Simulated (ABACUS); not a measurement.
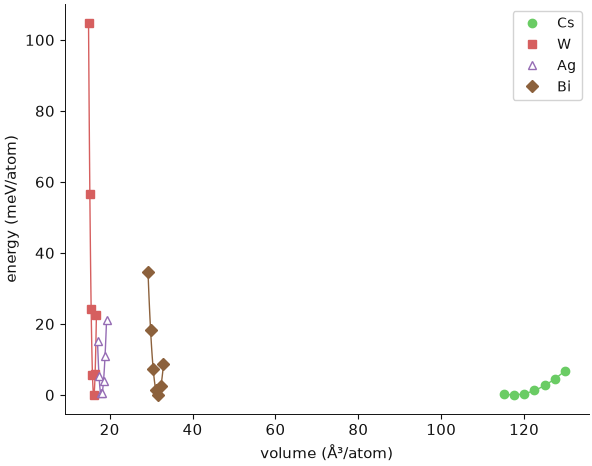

Computed with ABACUS 3.10.1: DFT in plane waves or numerical atomic orbitals with pseudopotentials, no spin polarisation; energies at scaled volumes of the given cell, shape and fractions fixed, counted from the fit's minimum, third-order Birch-Murnaghan fit. Level: PBE.

- occupations: Fermi–Dirac
- smearing width: 0.05 eV
- potentials: PseudoDojo NC SR 0.4.1 PBE standard

Figure. Energy against volume, with one curve for each element, for Ag, Bi, Cs and W (all in space group Im-3m (No. 229)).

Settings that differ: Cs: density cutoff 2720 eV, wave cutoff 680 eV, k mesh 6×6×6; W: density cutoff 4030 eV, wave cutoff 1010 eV, k mesh 12×12×12; Ag: density cutoff 4460 eV, wave cutoff 1120 eV, k mesh 11×11×11; Bi: density cutoff 3590 eV, wave cutoff 898 eV, k mesh 9×9×9.

The fitted equilibrium volumes, smallest first, are W 16.2, Ag 18.0, Bi 31.6, Cs 117.4 Å³/atom. The fitted bulk moduli, smallest first, are Cs 1.9, Bi 52.7, Ag 90.1, W 301.2 GPa.

Keep in mind: spin-orbit coupling left out, heavy elements (Bi).

Timing: 32 timed runs behind this (PBE equation of state) took 2.7 to 27 s of wall time each (median 3.8 s), on 4 MPI ranks of various AMD EPYC and Intel Xeon processors. Launch command: `OMP_NUM_THREADS=1 mpirun -np 4 abacus > log`. The hosts were shared, so the times are rough.
